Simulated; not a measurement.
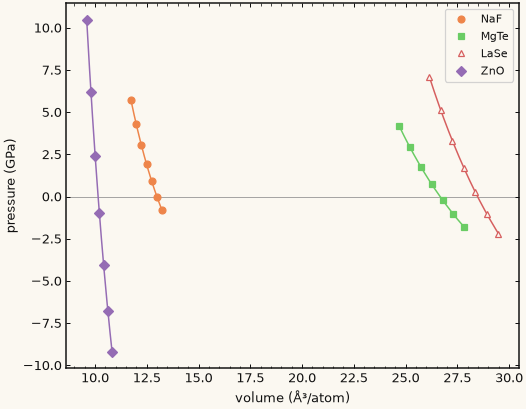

The plot gives the computed pressure against volume, with one curve for each compound, for LaSe, MgTe, NaF and ZnO (all in space group Fm-3m (No. 225)).

Calculation: plane-wave DFT, no spin polarisation; energies at scaled volumes of the given cell, shape and fractions fixed, counted from the fit's minimum, third-order Birch-Murnaghan fit. Level: PBE.

- occupations: Fermi–Dirac
- smearing width: 0.05 eV
- potentials: built-in PAW
- wave cutoff: 420 eV
- density cutoff: 1680 eV

Settings that differ: NaF: k mesh 10×10×10; MgTe: k mesh 8×8×8; LaSe: k mesh 8×8×8; ZnO: k mesh 11×11×11.

Tabulate the plotted points.

NaF:
```
volume (Å³/atom)  pressure (GPa)
           11.74            5.70
           11.99            4.30
           12.24            3.05
           12.49            1.92
           12.74            0.91
           12.99            0.00
           13.24           -0.81
```

MgTe:
```
volume (Å³/atom)  pressure (GPa)
           24.69            4.20
           25.21            2.92
           25.74            1.77
           26.26            0.73
           26.79           -0.20
           27.31           -1.05
           27.84           -1.81
```

LaSe:
```
volume (Å³/atom)  pressure (GPa)
           26.15            7.10
           26.71            5.10
           27.26            3.31
           27.82            1.70
           28.37            0.25
           28.93           -1.04
           29.49           -2.20
```

ZnO:
```
volume (Å³/atom)  pressure (GPa)
            9.60           10.46
            9.80            6.20
           10.01            2.40
           10.21           -1.00
           10.41           -4.05
           10.62           -6.77
           10.82           -9.20
```

Cost: 4 timed runs behind this (PBE equation of state; inputs of 2 atoms) took 3.7 to 17 s of wall time each, on 1 to 2 threads of various Intel Xeon processors. The hosts were shared, so the times are rough. The program was a development build.
